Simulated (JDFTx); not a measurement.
System: zincblende GaP, space group F-43m, 2 atoms in the primitive cell. The cell is scaled uniformly. Level of theory: PBEsol, PseudoDojo-SR-PBEsol-0.4.1-standard, no spin polarisation, no spin-orbit coupling, 8×8×8 k mesh, 1088 eV cutoff, Fermi-Dirac smearing of 0.05 eV; code JDFTx 1.7.0 (patched build).

At a = 5.451 Å the lowest conduction levels at the points plotted lie 1.52 eV (X), 1.58 eV (L), 1.74 eV (Γ) and 2.07 eV (K) above the valence top at Γ.

How does each level move from a = 5.339 Å to a = 5.557 Å?

X rises by 0.25 eV, L falls by 0.36 eV, Γ falls by 0.98 eV and K rises by 0.12 eV. Straight lines against ln V have slopes of +2.1 eV at X, −3.0 eV at L, −8.2 eV at Γ and +1.0 eV at K. Going by straight lines between the points, the lowest is the one at X up to about a = 5.472 Å, the one at L up to about a = 5.506 Å and the one at Γ beyond. With the valence top at Γ, the lowest of these transitions turns from indirect to direct near a = 5.506 Å.

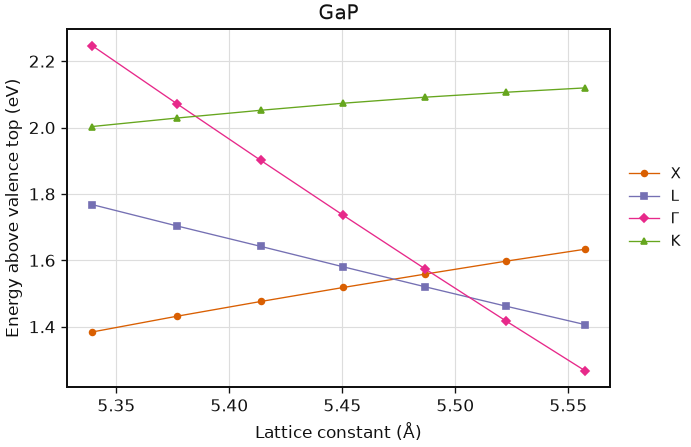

Lowest conduction level at each named k point, counted from the valence-band top at Γ.

| cell | X (eV) | L (eV) | Γ (eV) | K (eV) | pressure (GPa) |
| --- | --- | --- | --- | --- | --- |
| a = 5.339 Å | 1.38 | 1.77 | 2.25 | 2.00 | 5.3 |
| a = 5.377 Å | 1.43 | 1.70 | 2.07 | 2.03 | 3.2 |
| a = 5.414 Å | 1.48 | 1.64 | 1.90 | 2.05 | 1.2 |
| a = 5.451 Å | 1.52 | 1.58 | 1.74 | 2.07 | −0.5 |
| a = 5.487 Å | 1.56 | 1.52 | 1.57 | 2.09 | −2.1 |
| a = 5.522 Å | 1.60 | 1.46 | 1.42 | 2.11 | −3.5 |
| a = 5.557 Å | 1.63 | 1.41 | 1.27 | 2.12 | −4.7 |

Measured GaP has its conduction bottom near X; the order of its valleys hangs on the functional and the volume. LDA, GGA and most meta-GGA functionals understate gaps.

Cost: 7 timed runs behind this (PBEsol equation of state; inputs of 2 atoms) took 1.8 to 1.9 min of wall time each (median 1.8 min), on one thread of Arm Neoverse V1. Launch command: `jdftx -c 1 -i GaP.in -o GaP.out`. The hosts were shared with other jobs.
